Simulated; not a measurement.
System: AlGaAs2, space group R3m (No. 160), 4 atoms in the primitive cell.

Space group R3m:H (No. 160). a = 4.011 Å, b = 4.011 Å, c = 19.638 Å, α = 90.00°, β = 90.00°, γ = 120.00°
```json
{"atom": "As", "site": "3a", "symmetry": "3m", "x": "0.3333", "y": "0.6667", "z": "0.2919"}
{"atom": "As", "site": "3a", "symmetry": "3m", "x": "0.0000", "y": "0.0000", "z": "0.1248"}
{"atom": "Ga", "site": "3a", "symmetry": "3m", "x": "0.3333", "y": "0.6667", "z": "0.1668"}
{"atom": "Al", "site": "3a", "symmetry": "3m", "x": "0.6667", "y": "0.3333", "z": "0.3331"}
```

Computed with an electronic-structure code: PBEsol, built-in PAW, spin-orbit coupling, no magnetisation, 8×8×8 k mesh, 420 eV cutoff, Fermi-Dirac smearing of 0.05 eV.

Predict the main features of the band structure and density of states. The path is Γ–L–B1|B–Z–Γ–X|Q–F–P1–Z|L–P.

The bands leave a gap. The gap along this path is 0.71 eV and direct: both edges lie at Γ. The top valence band spans 2.2 eV and the lowest conduction band 2.7 eV. The direct gaps are 2.58 eV at P, 0.71 eV at Γ and 1.91 eV at Z.

The PAW data sets were made with another functional. LDA, GGA and most meta-GGA functionals understate gaps. The cell comes from a database of computed structures, and whether it is the stable form of this composition wasn't checked. In reduced coordinates of the cell that was run, L is (0.5, 0, 0), B1 is (0.5, 0.188, −0.188), B is (0.812, 0.5, 0.188), Z is (0.5, 0.5, 0.5), X is (0.344, 0, −0.344), Q is (0.656, 0.344, 0), F is (0.5, 0.5, 0), P1 is (0.656, 0.656, 0.188) and P is (0.812, 0.344, 0.344).

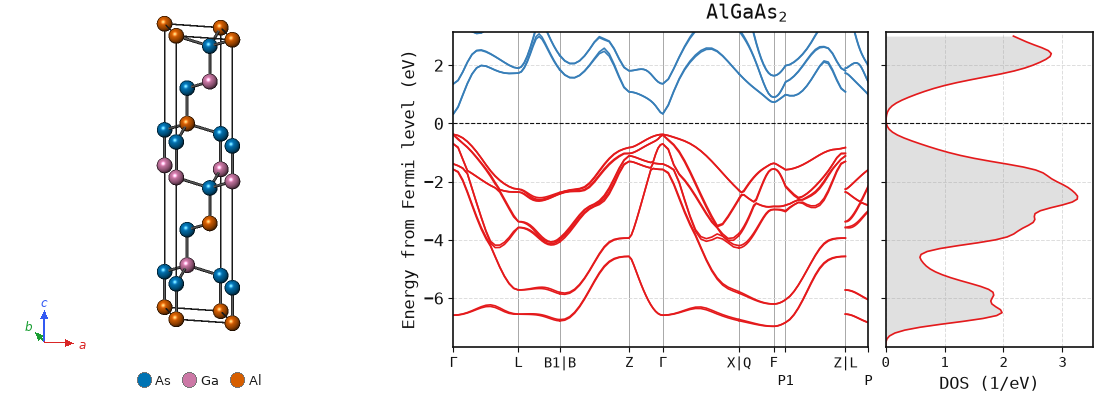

Band structure and density of states, beside the structure. Energies are counted from the Fermi level. The DOS curve is built from the levels of the k mesh with Gaussians 0.55 eV wide, which also blur the band edges; ripples of that width can come from the mesh.

Timing: the PBEsol band structure with spin-orbit coupling behind this (4 atoms in its input) took 2.2 min of wall time on 2 threads of AMD EPYC 7R43 (Zen 3), with a peak memory of 0.98 GiB. The command was `dft run input.yaml --threads 2 --pin off --max-ram 5632MiB --backend cpu --events-out ev --progress --plain --runs-dir out`. The host was shared, so the time is rough. The program was a development build.
